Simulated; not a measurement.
The calculation's input:

```
crystal:
  lattice:
    - [3.320250035, 0.0, 0.0]
    - [0.0, 3.320250035, 0.0]
    - [1.6601250175, -1.6601250175, 5.6451939461]
  atoms:
    - { symbol: Nb, position: [0.2498125508, 0.7501874492, 0.5003748984] }
    - { symbol: Nb, position: [0.4998125508, 1.0001874492, 1.0003748984] }
    - { symbol: P, position: [0.6675588742, 0.3324411258, 0.6648822516] }
    - { symbol: P, position: [0.9175588742, 0.5824411258, 0.1648822516] }
basis:
  ecutwfc: 420
kpoints:
  mp_grid: { grid: [10, 10, 6] }
hamiltonian:
  xc: pbesol
scf:
  occupations: { method: gaussian, width: 0.1 }
output:
  forces: true
  stress: true
  eigenvalues: true
  write_density: true
  write_potential: true
  elf: true
  volumetric_format: npy
```

Launched as:

```sh
dft run input.yaml --threads 1 --pin off --max-ram 2560MiB --backend cpu --events-out ev --progress --plain --runs-dir out
```

Below, planes, directions and counts refer to the conventional cell (a = 3.32 Å, b = 3.32 Å, c = 11.29 Å, α = 90.00°, β = 90.00°, γ = 90.00°).

Space group I4₁md; a cell that goes back to a database of computed crystals (as listed there, or changed since), not necessarily the ambient phase.

All numbers below come from DFT PBEsol, scalar-relativistic, plane waves, PAW.

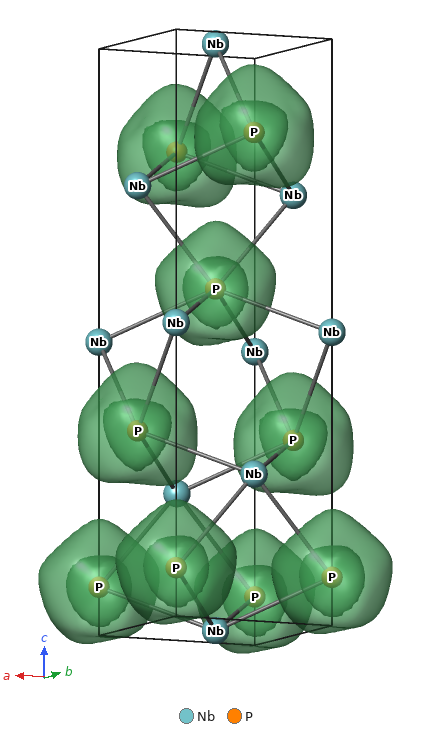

NbP. Isosurface of the electron localisation function at 0.65 (green), seen at an oblique angle. Only the valence region is drawn (cores and ρ < 0.01 e/Å³ removed). Sticks mark near contacts.

Core electrons are frozen (PAW), and the valence fields are smoothed inside the atomic spheres.

Describe the localisation domains.

The ELF exceeds this value in four regions wrapped around P (the valence shell of each), counted in one cell of 8 atoms. Any copies at cell faces, edges or corners count once. Along the contacts the grid gives the following. Nb–P (2.52 Å): the ELF peaks at about 0.80 in the valence shell of P, 0.9 Å from its nucleus, and is about 0.35 at the midpoint.

Does the calculation make it a metal, or give it a gap?

It is metallic or semimetallic at this level of theory: no gap opens.

Cost: a run of the PBEsol single point behind this (4 atoms in its input) took 25 s (wall time) on one thread of AMD EPYC 7R43 (Zen 3), with a peak memory of 0.54 GiB. The host was shared with other jobs. The program was a development build.
